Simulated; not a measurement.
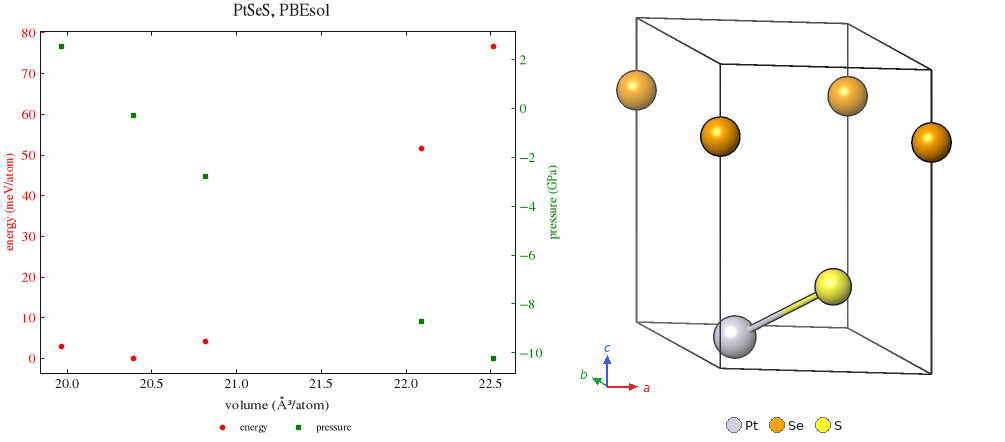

The plot gives the computed energy and pressure against volume for PtSeS, space group P3m1 (No. 156). The conventional cell is drawn beside the plot.

Starting cell:
```cif
data_structure
_symmetry_space_group_name_H-M 'P 1'
_symmetry_Int_Tables_number 1
_cell_length_a 3.6825
_cell_length_b 3.6825
_cell_length_c 5.4264
_cell_angle_alpha 90.000
_cell_angle_beta 90.000
_cell_angle_gamma 120.000
_cell_volume 63.73
loop_
_atom_site_label
_atom_site_type_symbol
_atom_site_fract_x
_atom_site_fract_y
_atom_site_fract_z
_atom_site_occupancy
Pt1 Pt 0.33333 0.66667 0.00807 1
Se1 Se 0.00000 0.00000 0.76167 1
S1 S 0.66667 0.33333 0.23026 1
```

How it was computed, with an electronic-structure code: all-electron LAPW DFT, no spin polarisation; energies at scaled volumes of the given cell, shape and fractions fixed, counted from the fit's minimum, third-order Birch-Murnaghan fit. Level: PBEsol.

k mesh 8×8×5; occupations Fermi–Dirac; smearing width 0.05 eV; potentials all electron LAPW, scalar relativistic; program settings basis error eV/atom 0.002.

The points at volume 21.24 Å³/atom and 21.67 Å³/atom are left out of the plot. What values does the calculation give there?

```tsv
volume (Å³/atom)	energy (meV/atom)	pressure (GPa)
21.24	14.68	-5.02
21.67	30.65	-6.97
```

Keep in mind: spin-orbit coupling left out, heavy elements; the atomic fractions, and in a volume scan the shape, are frozen while scaling, which makes layered, chain and framework solids too stiff.

Time and hardware: the PBEsol equation of state behind this (3 atoms in its input) took 4.8 min of wall time on 2 threads of AMD EPYC 7R43 (Zen 3). The host was shared, and the program was a development build.
